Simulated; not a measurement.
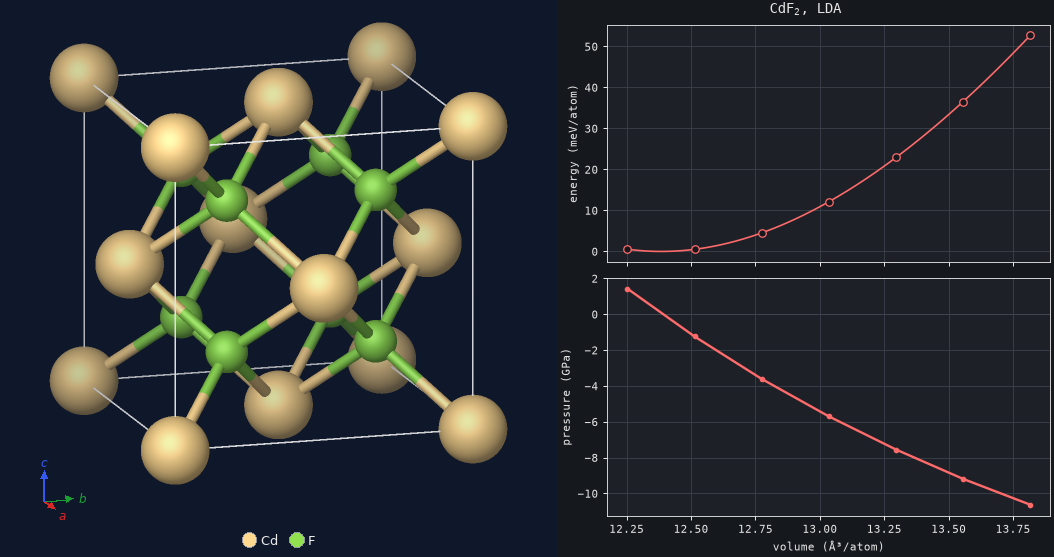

How it was computed, with an electronic-structure code: plane-wave DFT, no spin polarisation; energies at scaled volumes of the given cell, shape and fractions fixed, counted from the fit's minimum, third-order Birch-Murnaghan fit. Level: LDA.

| setting | value |
| --- | --- |
| k mesh | 9×9×9 |
| occupations | Fermi–Dirac |
| smearing width | 0.05 eV |
| potentials | built-in PAW |
| wave cutoff | 420 eV |
| density cutoff | 1680 eV |

Structure:
```yaml
crystal:
  lattice:
    - [0.00000, 2.69400, 2.69400]
    - [2.69400, 0.00000, 2.69400]
    - [2.69400, 2.69400, 0.00000]
  atoms:
    - { symbol: Cd, position: [0.00000, 0.00000, 0.00000] }
    - { symbol: F, position: [0.75000, 0.75000, 0.75000] }
    - { symbol: F, position: [0.25000, 0.25000, 0.25000] }
```

Caption: Energy and pressure against volume for CdF₂, space group Fm-3m (No. 225). The conventional cell is drawn beside the plot.

A third-order Birch–Murnaghan fit gives V0 = 12.38 Å³/atom, B0 = 125 GPa and B′ = 4.6. The energy is 0.55 meV/atom at volume 12.25 Å³/atom and 52.71 meV/atom at 13.82 Å³/atom; the lowest computed point is at volume 12.51 Å³/atom (0.52 meV/atom). The pressure falls from 1.43 GPa at volume 12.25 Å³/atom to −10.63 GPa at 13.82 Å³/atom, and changes sign near 12.39 Å³/atom.

The LDA equation of state behind this (3 atoms in its input) took 3.2 s of wall time on 2 threads of AMD EPYC 9R45 (Zen 5). The host was shared with other jobs. The program was a development build.
